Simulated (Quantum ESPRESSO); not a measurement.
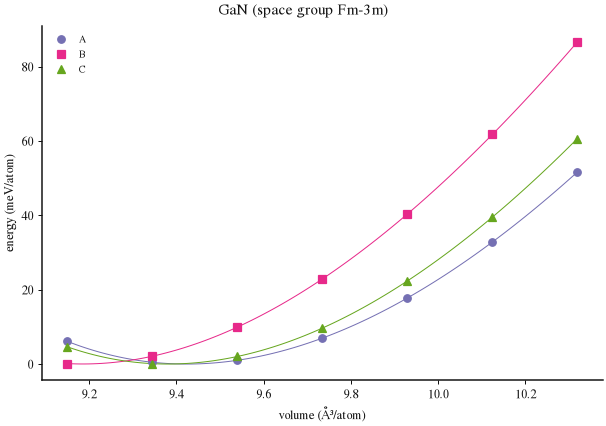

The plot gives the computed energy against volume, with one curve for each functional, for GaN (space group Fm-3m). The labels are replaced by letters. In alphabetical order the cases are: LDA; PBEsol; r2SCAN.

How it was computed, with Quantum ESPRESSO 7.5: plane-wave DFT, no spin polarisation; energies at scaled volumes of the given cell, shape and fractions fixed, counted from the fit's minimum, third-order Birch-Murnaghan fit. All runs: no spin polarisation.

```tsv
setting	value
occupations	Fermi–Dirac
smearing width	0.05 eV
```

Which letter stands for which functional?

Answer. A: PBEsol; B: LDA; C: r2SCAN.

Note: the fit and the printed pressures don't fully agree, or the minimum lies near the end of the range (LDA); potentials made for another functional (r2SCAN).

Timing: 24 timed runs behind this (inputs of 2 atoms) took 6.2 s to 11 min of wall time each (median 6.6 s), on 2 MPI ranks of Intel Xeon 6975P-C (Granite Rapids). The hosts were shared with other jobs.
